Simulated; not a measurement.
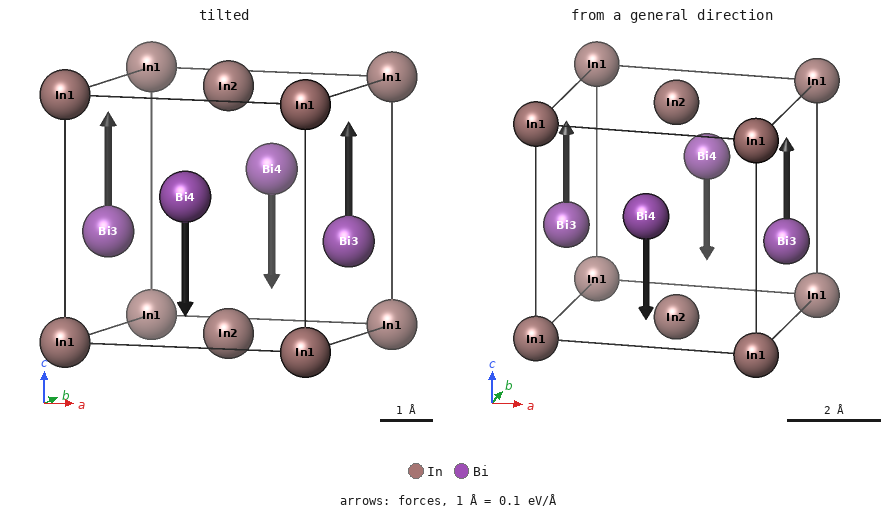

Figure: spheres-only view slightly off an axis and from a general direction. Thin lines show the simulation cell, with boundary atoms drawn in all their periodic places. The arrows are the computed forces on the atoms.

System: InBi. Electronic-structure method: DFT PBE, scalar-relativistic, plane waves, PAW. Parameters: a cutoff energy of 420 eV, an 8×8×10 grid in reciprocal space, Gaussian smearing of 0.1 eV, no spin polarisation.

**Judging by the arrows, is the geometry relaxed?**

No. The atoms still feel forces of up to about 0.19 eV/Å, above a usual threshold of 0.01 to 0.03 eV/Å.

**Which atom feels the largest force?**

Bi3 and Bi4, about 0.19 eV/Å.

It derives from a structure as deposited in the Crystallography Open Database. Earlier steps of the study may have refined or changed the cell and positions. It was the input of a calculation with the program.

A run of the PBE single point behind this (4 atoms in its input) took 31 s on one thread of Arm Neoverse V2. The host was shared, so the time is rough. The program was a development build.
